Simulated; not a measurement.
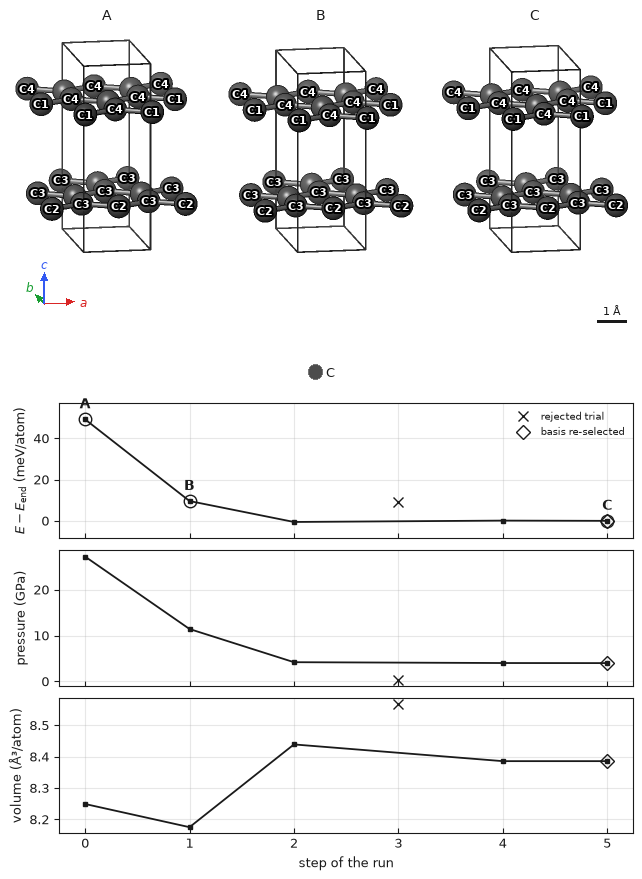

Frames of a relaxation of solid C (set up in Cmme), marked on the history of the run. Style: ball-and-stick. Shown: the conventional cell (2 times the calculation's cell), slightly off an axis. Lengths and directions refer to the drawn axes.

Case: relaxed at 4 GPa.

The calculation used an electronic-structure code, DFT r2SCAN, scalar-relativistic, plane waves, PAW.

Input
```yaml
crystal:
  lattice:
    - [1.1948365851, -2.0685243761, 0.0]
    - [1.1948365851, 2.0685243761, 0.0]
    - [0.0, 0.0, 6.6753749201]
  atoms:
    - { symbol: C, position: [0.0833200842, 0.9166799158, 0.7500618142] }
    - { symbol: C, position: [0.5833200842, 0.4166799158, 0.2499381858] }
    - { symbol: C, position: [0.9166799158, 0.0833200842, 0.2499381858] }
    - { symbol: C, position: [0.4166799158, 0.5833200842, 0.7500618142] }
basis:
  ecutwfc: 500
kpoints:
  mp_grid: { grid: [18, 18, 6] }
hamiltonian:
  xc: r2scan
scf:
  occupations: { method: gaussian, width: 0.1 }
output:
  forces: true
  stress: true
  eigenvalues: true
relax:
  adjacent_minimum: "off"
  f_tol: 0.008
  max_steps: 50
  cell: { stress_tol: 0.08, p_target: 4.0 }
```

Launched with:
```bash
dft run input.yaml --threads 1 --pin off --max-ram 2560MiB --backend cpu --events-out ev --progress --plain --runs-dir out
```

What happens along the run?

Over 3 accepted moves (5 points after the start) the energy falls by 49.2 meV per atom. With the target pressure of 4 GPa, the enthalpy E + pV changes by −45.8 meV per atom. The largest force component goes from 0.0024 to 0.003 eV/Å. The pressure goes from 27.21 to 4.00 GPa. The line search rejected the trial step at point 3 of the run, counted from 0. The SCF was repeated once at an unchanged geometry on a basis and grid sized afresh for the cell, which shifted the energy by 0.1 meV per atom at most. The atoms keep their places relative to the cell (all moves are under 0.005 Å). The volume changes by +1.7 %, with a 2.390 → 2.449 Å (+2.5 %), b 4.137 → 4.238 Å (+2.4 %), c 6.675 → 6.465 Å (−3.2 %). Near-neighbour distances that change, for instance: C1–C4 1.379 → 1.413 Å. The space group, which depends on the tolerance, stays Fmmm (No. 69). Energy changes below include the shifts from bases selected anew. From step 0 to 1: volume −0.9 %, energy −39.6 meV per atom. From step 1 to 5: volume +2.6 %, energy −9.6 meV per atom.

Limits of the set-up: without a dispersion correction the spacing of layers or molecules that only dispersion holds together is unreliable.

Timing: the run behind this (4 atoms in its input) needed 93 s on one thread of Arm Neoverse V2, with a peak memory of 0.52 GiB. The host was shared, and the program was a development build.
